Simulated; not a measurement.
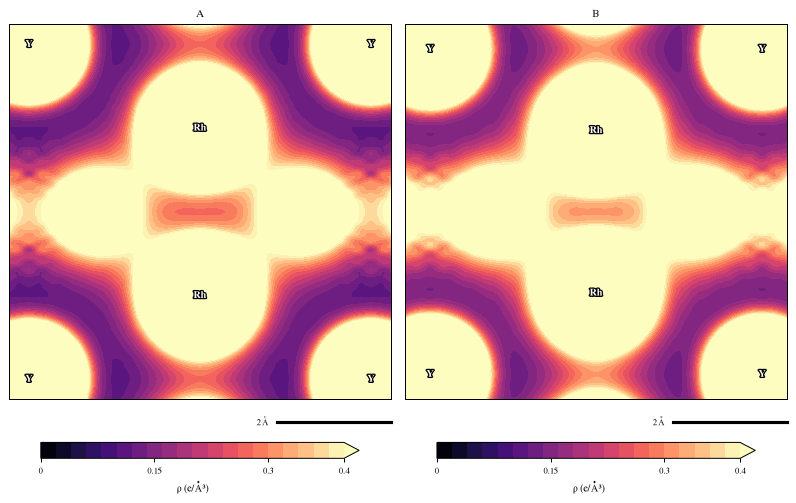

YGe₂Rh₂. The valence pseudo-density of two cells that differ in size, on the (110) plane of each (indices in the axes of the calculation cell), at one length scale and on one colour scale; one has 16.6 and the other 18.1 Å³ an atom.

Space group I4/mmm; computed without spin polarisation.

Method: DFT PBEsol, scalar-relativistic, plane waves, PAW.

> Which is the denser cell? Describe the effect of the change.

Panel B is the smaller cell, by 8 % in volume. From the larger cell to the smaller, Y–Rh goes from 3.34 to 3.25 Å, and the density at its midpoint from 0.14 to 0.16 e/Å³; the pressure goes from −7 to 4.9 GPa.

Two timed runs behind this (PBEsol fixed-volume relaxation; inputs of 5 atoms) took 2.9 min of wall time each, on one thread of Arm Neoverse V2. The hosts were shared with other jobs. The program was a development build.
